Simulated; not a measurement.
**MnPtF$_{6}$: density, localisation and related maps**

```cif
data_structure
_symmetry_space_group_name_H-M 'P 1'
_symmetry_Int_Tables_number 1
_cell_length_a 5.1004
_cell_length_b 5.1004
_cell_length_c 14.2590
_cell_angle_alpha 90.000
_cell_angle_beta 90.000
_cell_angle_gamma 120.000
_cell_volume 321.24
loop_
_atom_site_label
_atom_site_type_symbol
_atom_site_fract_x
_atom_site_fract_y
_atom_site_fract_z
_atom_site_occupancy
F1 F 0.38133 0.98567 0.74667 1
F2 F 0.71467 0.65233 0.41333 1
F3 F 0.04800 0.31900 0.08000 1
F4 F 0.60433 0.61867 0.74667 1
F5 F 0.93767 0.28533 0.41333 1
F6 F 0.27100 0.95200 0.08000 1
F7 F 0.01433 0.39567 0.74667 1
F8 F 0.34767 0.06233 0.41333 1
F9 F 0.68100 0.72900 0.08000 1
F10 F 0.95200 0.68100 0.92000 1
F11 F 0.28533 0.34767 0.58667 1
F12 F 0.61867 0.01433 0.25333 1
F13 F 0.72900 0.04800 0.92000 1
F14 F 0.06233 0.71467 0.58667 1
F15 F 0.39567 0.38133 0.25333 1
F16 F 0.31900 0.27100 0.92000 1
F17 F 0.65233 0.93767 0.58667 1
F18 F 0.98567 0.60433 0.25333 1
Pt1 Pt 0.33333 0.66667 0.66667 1
Pt2 Pt 0.66667 0.33333 0.33333 1
Pt3 Pt 0.00000 0.00000 0.00000 1
Mn1 Mn 0.66667 0.33333 0.83333 1
Mn2 Mn 0.00000 0.00000 0.50000 1
Mn3 Mn 0.33333 0.66667 0.16667 1
```

Space group R-3; not relaxed (largest force 0.9 eV/Å); computed pressure about 10 GPa in this cell; Hubbard U of 3.81 eV on Mn d only; site moments Mn: +4.2 μB (×3) in one cell of 24 atoms, with smaller moments on Pt (up to +0.06 μB) (parallel moments, as they must be, since the calculation's own cell holds one magnetic site); spin-polarised.

These are results of DFT, PAW plane waves, r2SCAN+U, not measurements.

Core electrons are frozen (PAW), and the valence fields are smoothed inside the atomic spheres.

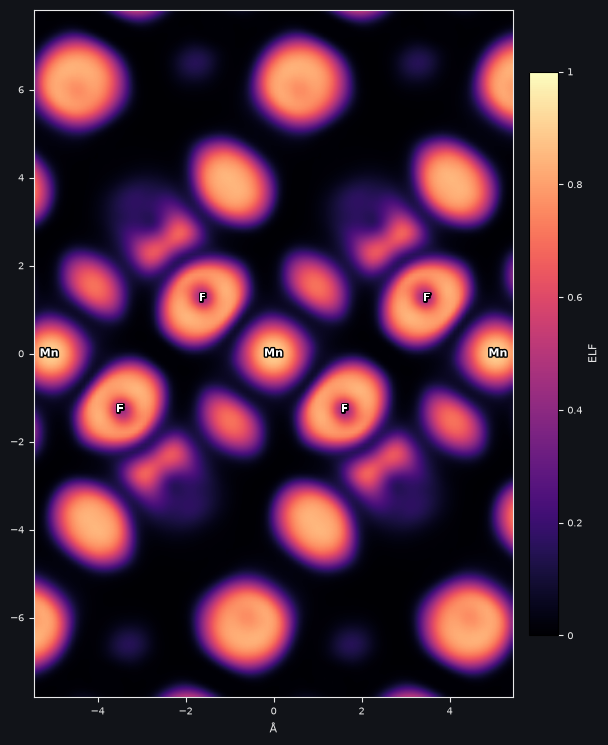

Figure 1. ELF on the (101̄) plane of the conventional cell.

What do the fields say about this system?

The plane passes through F and Mn nuclei. Atoms just off the plane (F, 0.4 Å away and Pt, 0.7 Å away) can leave unmarked features too. Mn–F (2.05 Å): the ELF peaks at about 0.80 in the valence shell of F, 0.6 Å from its nucleus, and drops to about 0.10 between the two atoms: no shared electron pair shows on this line. The features right at Mn lie inside the PAW spheres, where the map follows smoothed inner orbitals and isn't to be read closely.

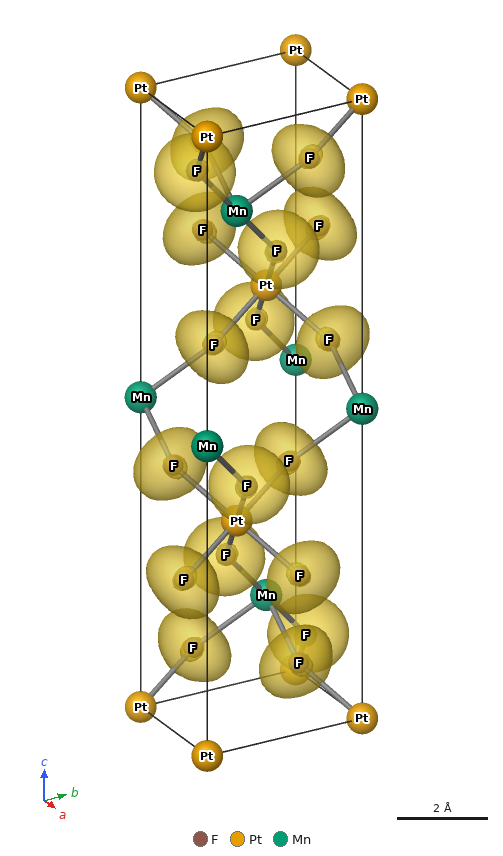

Figure 2. Isosurface of the ELF at 0.65 (yellow), seen slightly off an axis. Core shells are left out. Sticks mark near contacts.

Identify the bonds, lone pairs and shells in this picture.

The ELF exceeds this value in 18 regions wrapped around F (the valence shell of each), counted in one cell of 24 atoms. Regions shared between cells count once. Along the contacts the grid gives the following. Pt–F (1.90 Å): the ELF peaks at about 0.75 in the valence shell of F, 0.6 Å from its nucleus, and is about 0.15 at the midpoint; no localised pair shows between them.

What Bader charges does the calculation give?

Electrons move from Pt and Mn towards F. Bader charges: F −0.64, Pt +2.12 and Mn +1.75 e.

Does the calculation give a band gap?

It is gapped, with a Kohn–Sham gap of 2.8 eV on the k-point mesh (the band edges may lie off the mesh, which would make the gap smaller).

Timing: the run behind this (8 atoms in its input) took 75 s on one thread (processor not recorded). The program was a development build.
